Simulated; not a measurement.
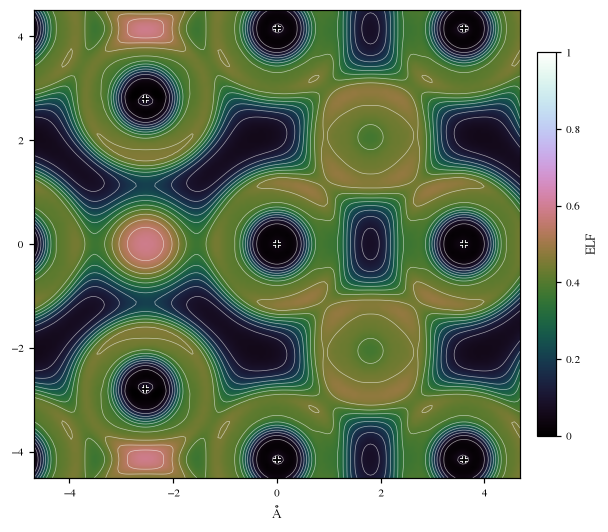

The electron localisation function on a plane through atoms (crosses mark nuclei in the plane).

Theory: DFT r2SCAN, scalar-relativistic, plane waves, PAW.

Candidates:
A. Ge, a = 8.67 Å, b = 6.00 Å, c = 5.75 Å, α = 90.00°, β = 90.00°, γ = 90.00°. Space group Cmce; a cell that goes back to a database of computed crystals (as listed there, or changed since), not necessarily the ambient phase.
B. Zr₃Si, a = 6.17 Å, b = 6.17 Å, c = 5.31 Å, α = 90.00°, β = 90.00°, γ = 120.00°. Space group P-62c; a structure from a database of computed crystals, not necessarily the ambient phase; changed on purpose from its base cell (strained and moved within a subgroup); not relaxed (largest force 1.8 eV/Å); computed pressure about −7 GPa in this cell.

Which system is this?

Candidate A: Ge on the (011̄) plane of the conventional cell, which holds Ge.

Run times: of two timed runs behind this (r2SCAN single point; inputs of 8 atoms), the shorter took 69 s of wall time and the longer 2.2 min, on one thread of Intel Xeon at 2.7 GHz. The hosts were shared, so the times are rough. The program was a development build.
